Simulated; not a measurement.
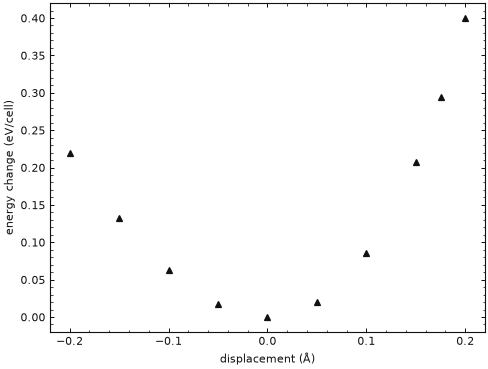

The figure shows the energy change against displacement.

Computed with an electronic-structure code: all atoms of one element of a crystal moved along a line, all else fixed, by plane-wave density functional theory with PAW datasets, free energies less that of the undisturbed cell, pressure positive in compression; scalar-relativistic. Level: PBEsol, no spin polarisation.

**For which of these solids was it computed?**
A. TiSi, Cmmm (No. 65), 14.1 Å³/atom, moved element Si, direction [0.70711, -0.70711, 0.0]
B. InGa₃N₄, P3m1 (No. 156), 12.4 Å³/atom, moved element In, direction [0.0, -0.9064, 0.42243]
C. NbRh, P4/mmm (No. 123), 15.4 Å³/atom, moved element Nb, direction [0.0, 1.0, 0.0]

B, InGa₃N₄: energy change from 0.0000 eV/cell to 0.3995 eV/cell. The others give: TiSi, energy change from 0.0000 eV/cell to 0.0189 eV/cell; NbRh, energy change from 0.0000 eV/cell to 0.1959 eV/cell.

For NbRh, limits of the calculation: reference crystal is not relaxed.

Cost: 24 of the runs behind this (PBEsol single point; inputs of 2 to 8 atoms) took 7.9 to 88 s of wall time each (median 16 s), on 1 to 2 threads of various AMD EPYC, Arm Neoverse and Intel Xeon processors. The hosts were shared, so the times are rough. The program was a development build.
